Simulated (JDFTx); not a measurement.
**Energy of AgI along an even scaling of the cell**

System: AgI (2 atoms in the cell).
Method: Kohn-Sham DFT of a periodic cell, PBE, PseudoDojo-SR-PBE-0.5-standard, no spin polarisation (JDFTx 1.7.0 (patched build)).

The 7 runs differ only in the geometry, by an even scaling of the cell at fixed fractional positions. The structure derives from an entry of the Crystallography Open Database.

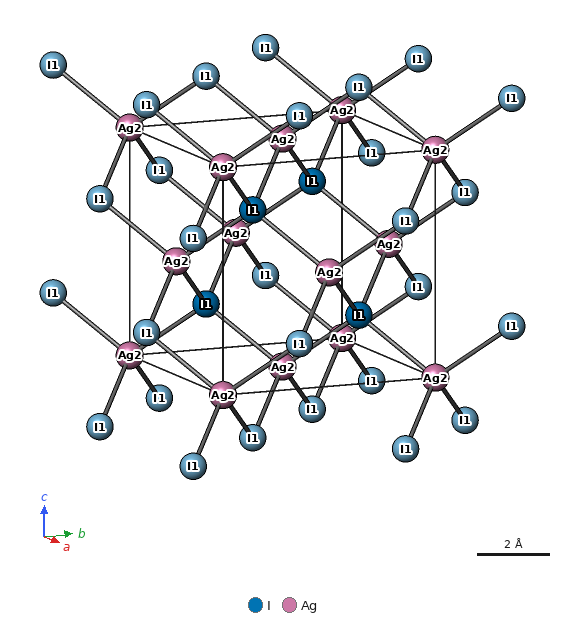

Figure 1. The structure of run 4 (ball-and-stick view of the cell 4 times as large as that of the calculation, set on its symmetry axes, seen slightly off an axis; neighbours outside the cell are drawn fainter; atoms are numbered from 1 in the order of the input).

### Input of run 4
```
lattice \
    0.0000000000     6.1160986024     6.1160986024 \
    6.1160986024     0.0000000000     6.1160986024 \
    6.1160986024     6.1160986024     0.0000000000
coords-type Lattice
ion I      0.7500000000     0.7500000000     0.7500000000 1
ion Ag     0.0000000000     0.0000000000     0.0000000000 1

ion-species pseudo/I.upf
ion-species pseudo/Ag.upf
elec-cutoff 41 328
elec-ex-corr gga-PBE
kpoint-folding 7 7 7
elec-smearing Fermi 0.0018374661
elec-n-bands 19
electronic-SCF nIterations 100 energyDiffThreshold 1e-09
electronic-minimize nIterations 30 energyDiffThreshold 1e-7
forces-output-coords Cartesian

dump-name run.$VAR
dump End Ecomponents EigStats BandEigs Kpoints Forces Stress
```

Command:
```bash
jdftx -c 1 -i AgI.in -o AgI.out
```

Run 3 differs from it as follows:
```diff
-    0.0000000000     6.1160986024     6.1160986024 \
-    6.1160986024     0.0000000000     6.1160986024 \
-    6.1160986024     6.1160986024     0.0000000000
+    0.0000000000     6.0750497239     6.0750497239 \
+    6.0750497239     0.0000000000     6.0750497239 \
+    6.0750497239     6.0750497239     0.0000000000
```

### Results, with one run withheld

```tsv
run	volume per atom (Å³)	free energy per atom, from the lowest run given (meV)	pressure (GPa)	gap on the mesh (eV)
1	31.868	56.97	4.73	1.34
2	32.546	38.86	3.73	1.33
3	33.224	?	?	?
4	33.902	14.20	2.07	1.33
5	34.580	6.80	1.36	1.33
6	35.258	2.16	0.74	1.34
7	35.936	0.00	0.20	1.34
```

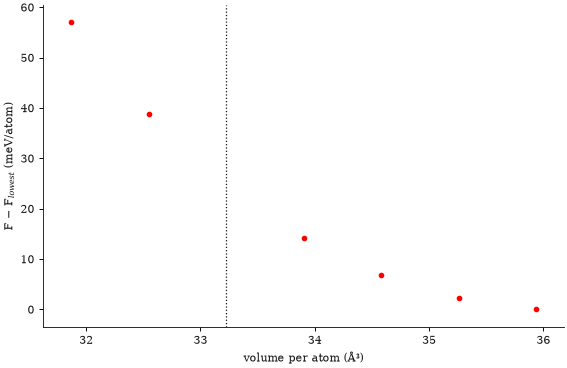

Figure 2. Free energy per atom of the runs given; the dotted line marks run 3.

Fit the runs given and predict run 3.

A cubic polynomial in V^(−2/3) (the Birch–Murnaghan form), fitted to the 6 runs given, misses them by at most 0.01 meV per atom. With x = V^(−2/3) − 0.09535 Å⁻², it reads F = 13.402 + 6803.3 x + 8.7438e+05 x² + 6.6103e+06 x³ (meV per atom). At run 3 it gives 24.76 meV per atom, and the run itself gives 24.76. The slope of the fit gives a pressure −dF/dV of 2.90 GPa there, and the run prints 2.85 GPa. The fit has no minimum inside this range.

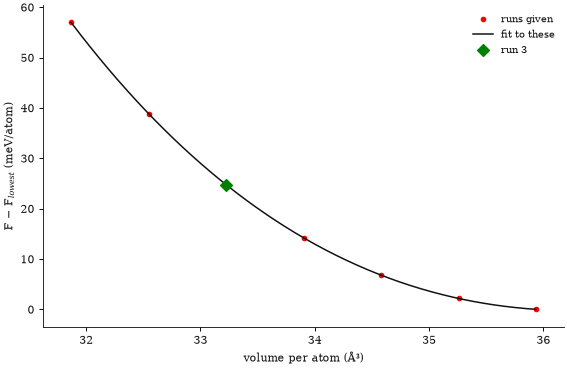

Figure 3. The fit and the withheld run.

### Some lines of the output (run 3)
```
[...]
unit cell volume = 448.414
     Etot =     -159.0521565377715376
        F =     -159.0521565387765293
	HOMO-LUMO gap: +0.049015
	Optical gap  : +0.049015 at state 0 ( [ +0.000000 +0.000000 +0.000000 ] spin 0 )
```

Time and hardware: 7 timed runs behind this (PBE equation of state; inputs of 2 atoms) took 2.1 to 2.2 min of wall time each (median 2.1 min), on one thread of Arm Neoverse V2. The hosts were shared with other jobs.
